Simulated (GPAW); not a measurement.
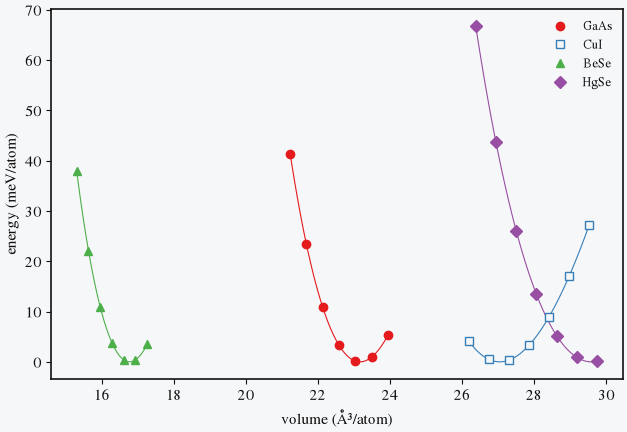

Caption: Energy against volume, with one curve for each compound, for BeSe, CuI, GaAs and HgSe (all in space group F-43m (No. 216)).

Settings that differ: GaAs: wave cutoff 600 eV, k mesh 8×8×8; CuI: wave cutoff 600 eV, k mesh 6×6×6; BeSe: wave cutoff 800 eV, k mesh 7×7×7; HgSe: wave cutoff 600 eV, k mesh 6×6×6.

The fitted equilibrium volumes, smallest first, are BeSe 16.778, GaAs 23.170, CuI 27.047, HgSe 29.606 Å³/atom. The fitted bulk moduli, smallest first, are CuI 45.9, HgSe 48.4, GaAs 69.3, BeSe 81.8 GPa.

Calculation (GPAW 26.7.0): PAW DFT in plane waves, on a grid or in atomic orbitals, no spin polarisation; energies at scaled volumes of the given cell, shape and fractions fixed, counted from the fit's minimum, third-order Birch-Murnaghan fit. Level: PBE with D3(BJ).

| setting | value |
| --- | --- |
| occupations | Fermi–Dirac |
| smearing width | 0.05 eV |
| potentials | GPAW PAW data sets (gpaw data 1.2.1) |

Note: spin-orbit coupling left out, heavy elements (HgSe).

Time and hardware: 4 timed runs behind this (PBE+D3(BJ) equation of state; inputs of 2 atoms) took 51 to 75 s of wall time each, on one thread of Arm Neoverse V1 or Arm Neoverse V2. The hosts were shared, so the times are rough.
